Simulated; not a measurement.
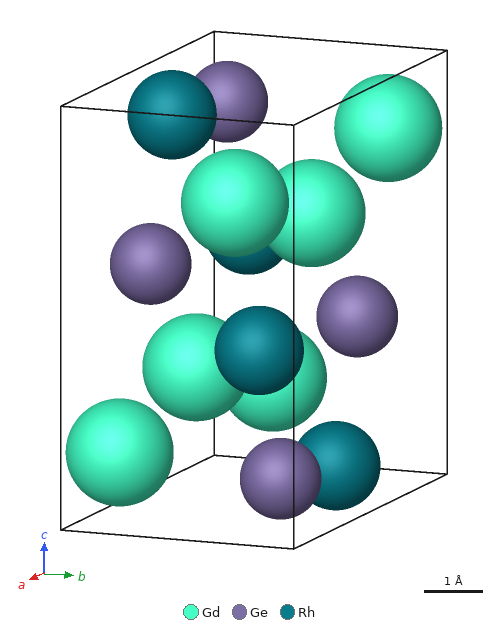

Structure drawing (spheres-only), viewed slightly off an axis. Lines trace the edges of the conventional unit cell. Cell: a = 7.053 Å, b = 4.368 Å, c = 7.509 Å, α = 90.00°, β = 90.00°, γ = 90.00°.

The material is GdGeRh. Space group Pnma (No. 62), lattice primitive orthorhombic. One cell contains 4 Gd, 4 Ge, 4 Rh, 12 atoms in all.

The initial geometry was a structure listed in the Materials Project, with elements exchanged, so it need not be a known form of the compound. Earlier steps of the study may have refined or changed the cell and positions. A calculation with the program used it as input.

At this level of theory the cell isn't at rest (stretched, at -5 GPa), so its distances can differ from those at equilibrium, the more so the softer the solid.

The PBEsol single point behind this (12 atoms in its input) took 43 s of wall time on 8 threads of Intel Xeon Platinum 8259CL (Skylake/Cascade Lake), with a peak memory of 2.2 GiB. The host was shared, so the time is rough. The program was a development build.
